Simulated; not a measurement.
# SnSb (Fm-3m): convergence test of the k-point mesh

How fine a k-point mesh does SnSb (Fm-3m) need? A script is to give a convergence test of the k-point mesh; the system is SnSb (Fm-3m).

Computed with an electronic-structure code, driven from Python. Level of theory: DFT LDA, plane waves, PAW.

**1. The structure**

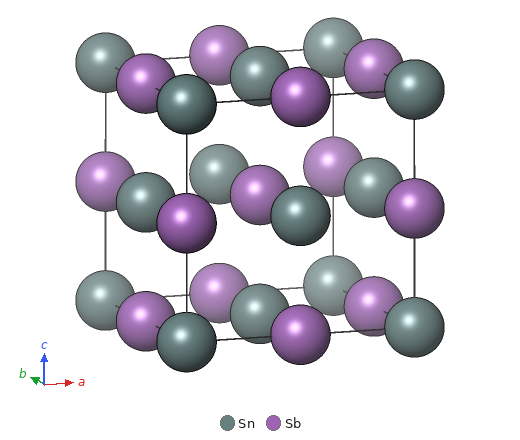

The structure that the script starts from, seen slightly off an axis (tin teal, antimony purple). The cell is the conventional one. Atoms on cell faces are repeated.

snsb.cif, read by the script:

```cif
data_SnSb
_cell_length_a 4.334565
_cell_length_b 4.334565
_cell_length_c 4.334565
_cell_angle_alpha 60.00000
_cell_angle_beta 60.00000
_cell_angle_gamma 60.00000
_symmetry_space_group_name_H-M 'P 1'
_symmetry_Int_Tables_number 1
loop_
_symmetry_equiv_pos_as_xyz
'x, y, z'
loop_
_atom_site_label
_atom_site_type_symbol
_atom_site_fract_x
_atom_site_fract_y
_atom_site_fract_z
Sn1 Sn    0.000000    0.000000    0.000000
Sb2 Sb    0.500000    0.500000    0.500000
```

**2. Script**

snsb_kconv.py reads:

```python
"""k-point test for SnSb."""

from dataclasses import dataclass
import csv

import dft as az
from ase.io import read


@dataclass(frozen=True)
class Options:
    functional: str = "lda"
    cutoff_ev: int = 510
    sigma: float = 0.1


cfg = Options()

atoms = read("snsb.cif")
cell = az.Crystal.from_ase(atoms)

job = (
    cell.calculation()
    .functional(cfg.functional)
    .basis(cfg.cutoff_ev)
    .occupations(az.OccupationsMethod.FERMI_DIRAC, width=cfg.sigma)
)

rows = []
for value in [(2, 2, 2), (3, 3, 3), (4, 4, 4), (5, 5, 5), (6, 6, 6), (8, 8, 8)]:
    summary = job.kpoints(mesh=value).run(threads=1, pin="off").report
    rows.append((value, summary["free_energy_ev"] / len(summary["lattice"]["sites"]), summary["n_iterations"], summary["n_kpoints"]))

with open("kconv.csv", "w", newline="") as handle:
    writer = csv.writer(handle)
    writer.writerow(["mesh", "F/atom (eV)", "iterations", "k-points"])
    writer.writerows([round(v, 5) if isinstance(v, float) else v for v in row] for row in rows)

# the last row is the reference
for row in rows[:-1]:
    shift = 1000 * (row[1] - rows[-1][1])
    print(f"{row[0]}: {shift:+.2f} meV/atom" + ("  (within 5 meV)" if abs(shift) < 5 else ""))
```

**3. What the engine is handed**

The package turns the script's settings into the engine's input (first run):

```yaml
crystal:
  lattice:
    - [4.334565, 0.0, 0.0]
    - [2.1672825000000002, 3.7538434043548947, 0.0]
    - [2.1672825000000002, 1.251281134784965, 3.539157502308988]
  atoms:
    - { symbol: Sn, position: [0.0, 0.0, 0.0] }
    - { symbol: Sb, position: [0.5000000000000001, 0.5000000000000001, 0.49999999999999994] }
basis:
  ecutwfc: 510.0
kpoints:
  mp_grid:
    grid: [2, 2, 2]
hamiltonian:
  xc: lda
scf:
  occupations:
    method: fermi_dirac
    width: 0.1
```

**4. The run**

Launch:

```sh
python snsb_kconv.py
```

Standard output:

```text
(2, 2, 2): +1156.48 meV/atom
(3, 3, 3): +50.80 meV/atom
(4, 4, 4): +1.29 meV/atom  (within 5 meV)
(5, 5, 5): +3.49 meV/atom  (within 5 meV)
(6, 6, 6): -4.61 meV/atom  (within 5 meV)
```

It took 5.6 s on 1 thread of Arm Neoverse V2, shared host; peak memory 0.46 GiB.

kconv.csv, as written:

```csv
mesh,F/atom (eV),iterations,k-points
"(2, 2, 2)",-6106.54063,8,3
"(3, 3, 3)",-6107.6463,6,4
"(4, 4, 4)",-6107.69581,7,8
"(5, 5, 5)",-6107.69361,6,10
"(6, 6, 6)",-6107.70171,7,16
"(8, 8, 8)",-6107.69711,7,29
```

**5. Inputs of later runs**

The engine's inputs for some of the other runs:

Run 2, against run 1:

```diff
@@ -13 +13 @@
-    grid: [2, 2, 2]
+    grid: [3, 3, 3]
```

Run 3, against run 1:

```diff
@@ -13 +13 @@
-    grid: [2, 2, 2]
+    grid: [4, 4, 4]
```

Run 5, against run 1:

```diff
@@ -13 +13 @@
-    grid: [2, 2, 2]
+    grid: [6, 6, 6]
```

Lines on the test bed's own set-up are left out of the output.

**6. What each run gave**

From the records of these 6 runs:

```tsv
run	k mesh	energy from run 6 (meV/atom)	SCF cycles	CPU time (s)
1	[2, 2, 2]	1156.48	8	0.39
2	[3, 3, 3]	50.80	6	0.32
3	[4, 4, 4]	1.29	7	0.5
4	[5, 5, 5]	3.49	6	0.56
5	[6, 6, 6]	-4.61	7	0.89
6	[8, 8, 8]	0.00	7	1.5
```

Energies are free energies F = E - TS of the smeared occupations. 

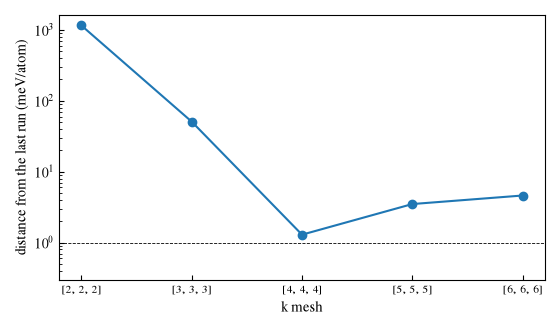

How far each run lies from the last one; the dashed line marks 1 meV/atom.

**7. Outcome**

```
                              quantity           value
                         runs compared               6
       last run but one, from the last  -4.61 meV/atom
within 5 meV/atom of the last run from       [4, 4, 4]
```

**Reading.** From 4×4×4 on it stays within 5 meV an atom of the value at 8×8×8; the first row (2×2×2) is off by 1156.5 meV and the last but one by 4.61 meV. This holds for F at a smearing of 0.1 eV; a narrower one needs a denser mesh. It goes up and down, since the sum over k-points isn't variational. Shifts are counted from the finest mesh, which is itself no proven limit.
